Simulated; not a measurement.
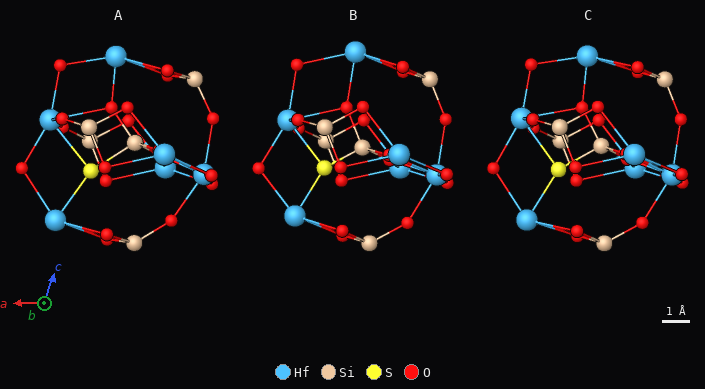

3 geometries from one relaxation of a defect cell of composition Hf6Si6SO23, in shuffled order. A ball-and-stick model of the atoms within 4.2 Å of the atom that moves most (axes of the conventional cell (2 times the calculation's cell) (origin shifted)), seen from a free direction. Lengths and directions refer to the drawn axes.

Method: DFT PBE, scalar-relativistic, plane waves, PAW. (plane-wave cutoff 420 eV; k-point mesh 2 × 2 × 2; occupations gaussian; smearing width 0.02 eV; no spin polarisation; atoms relaxed in a fixed cell; force threshold 0.03 eV/Å; at most 40 steps)

### Order the frames from highest to lowest energy.

B, C, A. They are steps 0, 1, 6, at +4.229 eV per cell of the calculation, +0.604 eV per cell of the calculation relative to the last. The atom that moves furthest is a Si atom (0.33 Å along [−1 0 2]). By element the largest moves are Si 0.33 Å, O 0.27 Å, Hf 0.24 Å, S 0.13 Å. The cell doesn't change. Some distances before and after: S–Si 1.638 → 1.982 Å, Hf–S 2.276 → 2.481 Å, Hf–O 2.139 → 1.955 Å, Hf–Hf 3.647 → 3.475 Å. Bond angles that change, for instance: Hf–O–Si 99.1° → 112.1°, Hf–S–Si 149.5° → 158.1°, Hf–O–Si 149.5° → 141.5°. The energy falls by 4.229 eV per cell of the calculation in 6 geometry steps. Largest force component: 16 eV/Å at the start, 0.0045 eV/Å at the end. The run took 48 s on 8 threads of Arm Neoverse V1, on a shared host, peak memory 2.3 GiB.

Limits of the set-up: the periodic images lie only 6.6 Å apart, so the values are limited by the cell's size.
